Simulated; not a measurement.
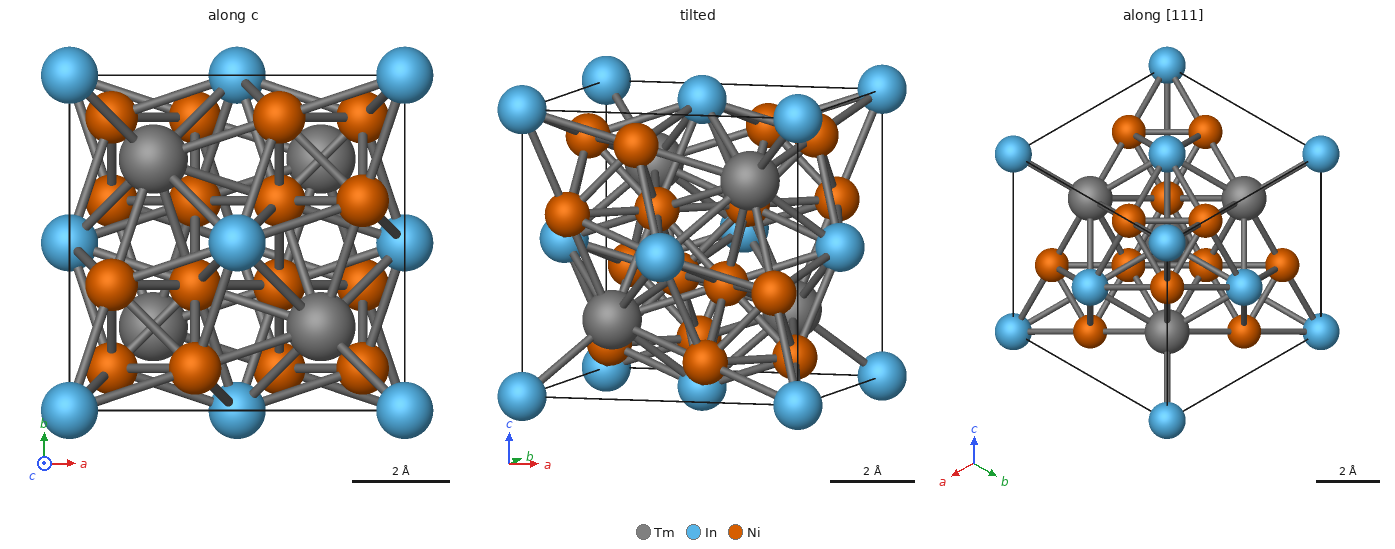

Crystal structure, ball-and-stick style, seen along the c axis, slightly off an axis and along [111]. The box is the conventional unit cell; atoms on or close to its faces, edges and corners are drawn wherever they repeat.

Unit-cell dimensions: a = 6.92 Å, b = 6.92 Å, c = 6.92 Å, α = 90.00°, β = 90.00°, γ = 90.00°.

Determine the stoichiometry.

TmInNi₄. The cell holds 4 Tm, 4 In, 16 Ni, counting shared atoms by their share.

Which Bravais lattice does it have?

Face-centred cubic.

Describe the bonded network.

The bonds build a three-dimensional framework.

The geometry is that of a structure as deposited in the Crystallography Open Database, scaled to 97.0 % of the listed volume, without relaxation. A calculation with the program used it as input.

At this level of theory the cell isn't at rest (compressed, at 7 GPa), so its distances can differ from those at equilibrium, the more so the softer the solid.

Cost: the run behind this (6 atoms in its input) took 3.4 min on one thread (processor not recorded). The program was a development build.
